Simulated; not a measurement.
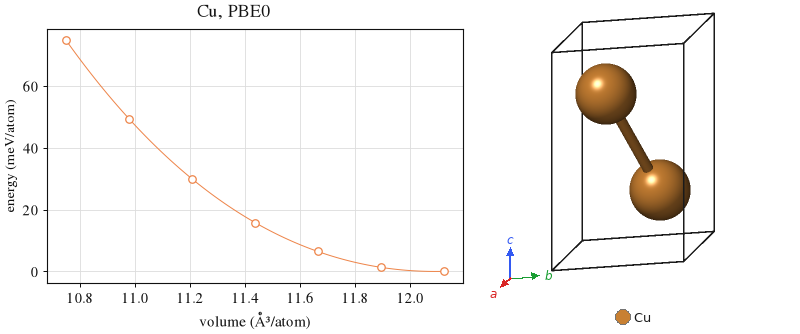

The plot gives the computed energy against volume for Cu, space group P6_3/mmc (No. 194). The conventional cell is drawn beside the plot.

Structure:
```cif
data_structure
_symmetry_space_group_name_H-M 'P 1'
_symmetry_Int_Tables_number 1
_cell_length_a 2.5341
_cell_length_b 2.5341
_cell_length_c 4.1126
_cell_angle_alpha 90.000
_cell_angle_beta 90.000
_cell_angle_gamma 120.000
_cell_volume 22.87
loop_
_atom_site_label
_atom_site_type_symbol
_atom_site_fract_x
_atom_site_fract_y
_atom_site_fract_z
_atom_site_occupancy
Cu1 Cu 0.66667 0.33333 0.75000 1
Cu2 Cu 0.33333 0.66667 0.25000 1
```

Method: plane-wave DFT, no spin polarisation; energies at scaled volumes of the given cell, shape and fractions fixed, counted from the fit's minimum, third-order Birch-Murnaghan fit. Level: PBE0.

```json
{"setting": "k mesh", "value": "6×6×4"}
{"setting": "occupations", "value": "Fermi–Dirac"}
{"setting": "smearing width", "value": "0.05 eV"}
{"setting": "potentials", "value": "built-in PAW"}
{"setting": "wave cutoff", "value": "420 eV"}
{"setting": "density cutoff", "value": "1680 eV"}
```

From this curve and the settings, what does the calculation give for the pressure at the same points?

The pressure falls from 20.05 GPa at volume 10.75 Å³/atom to −0.28 GPa at 12.12 Å³/atom, and changes sign near 12.10 Å³/atom.

```tsv
volume (Å³/atom)	pressure (GPa)
10.75	20.05
10.98	15.62
11.21	11.67
11.44	8.15
11.66	5.01
11.89	2.21
12.12	-0.28
```

Keep in mind: coarse k mesh; the fit and the printed pressures don't fully agree, or the minimum lies near the end of the range; shape and atomic fractions are frozen while scaling, which makes layered, chain and framework solids too stiff.

The PBE0 equation of state behind this (2 atoms in its input) took 5.3 min of wall time on 2 threads of Intel Xeon at 2.5 GHz (Skylake/Cascade Lake). The host was shared, and the program was a development build.
